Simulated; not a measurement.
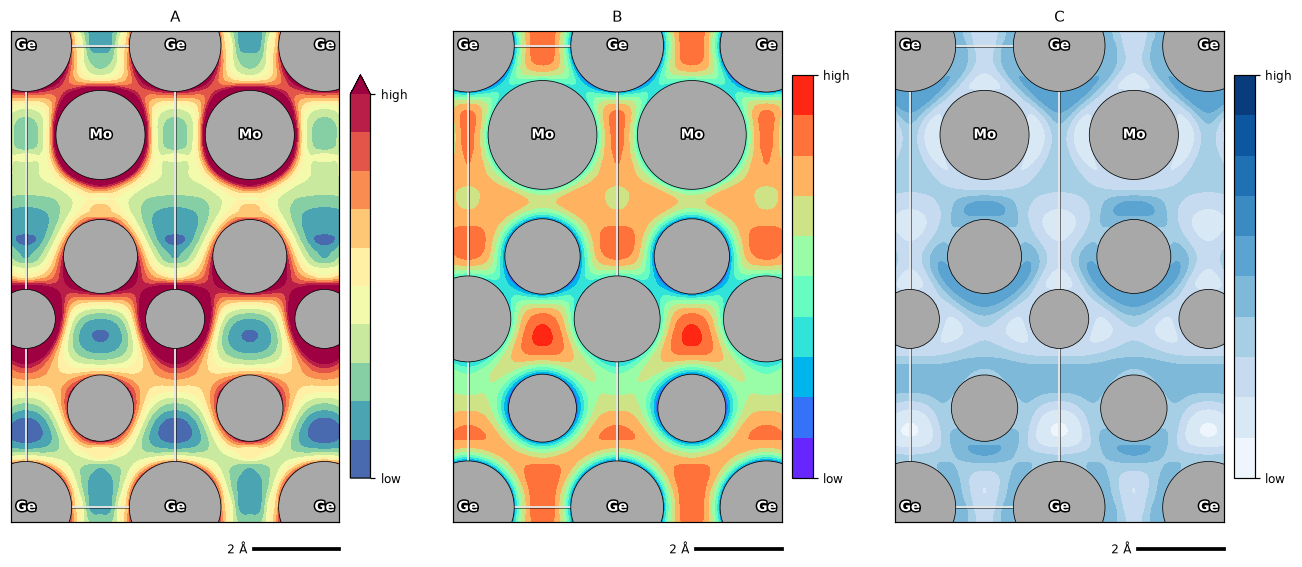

Ge$_{2}$Mo: 3 fields on the (101) plane of the conventional cell, with unlabelled colour scales. Grey discs cover the atomic cores.

Space group Pnma; started from the database_62 prototype, which need not be the ambient phase; computed without spin polarisation.

Theory: DFT PBE, scalar-relativistic, plane waves, PAW.

```yaml
crystal:
  lattice:
    - [6.40106, 0.00000, 0.00000]
    - [0.00000, 3.47740, 0.00000]
    - [0.00000, 0.00000, 8.63812]
  atoms:
    - { symbol: Ge, position: [0.86401, 0.25000, 0.04092] }
    - { symbol: Ge, position: [0.63599, 0.75000, 0.54092] }
    - { symbol: Ge, position: [0.36401, 0.25000, 0.45908] }
    - { symbol: Ge, position: [0.13599, 0.75000, 0.95908] }
    - { symbol: Ge, position: [0.93876, 0.25000, 0.63274] }
    - { symbol: Ge, position: [0.56124, 0.75000, 0.13274] }
    - { symbol: Ge, position: [0.43876, 0.25000, 0.86726] }
    - { symbol: Ge, position: [0.06124, 0.75000, 0.36726] }
    - { symbol: Mo, position: [0.24943, 0.25000, 0.17110] }
    - { symbol: Mo, position: [0.25057, 0.75000, 0.67110] }
    - { symbol: Mo, position: [0.74943, 0.25000, 0.32890] }
    - { symbol: Mo, position: [0.75057, 0.75000, 0.82890] }
```

The panels show electron localisation function, electrostatic potential energy of an electron and valence pseudo-density in some order. Assign them.

Answer. Panel A: valence pseudo-density. Panel B: electrostatic potential energy of an electron (low next to the atoms, rising into the space between them). Panel C: electron localisation function. From the grid: Ge–Mo (2.71 Å): ρ at the midpoint is about 0.35 e/Å³; the ELF is about 0.40 at the midpoint.

The PBE cell relaxation behind this (12 atoms in its input) took 7.1 min of wall time on one thread of Intel Xeon 6975P-C (Granite Rapids), with a peak memory of 1.6 GiB. Command: `dft run input.yaml --threads 1 --pin off --max-ram 2560MiB --backend cpu --events-out ev --progress --plain --runs-dir out`. The host was shared, and the program was a development build.
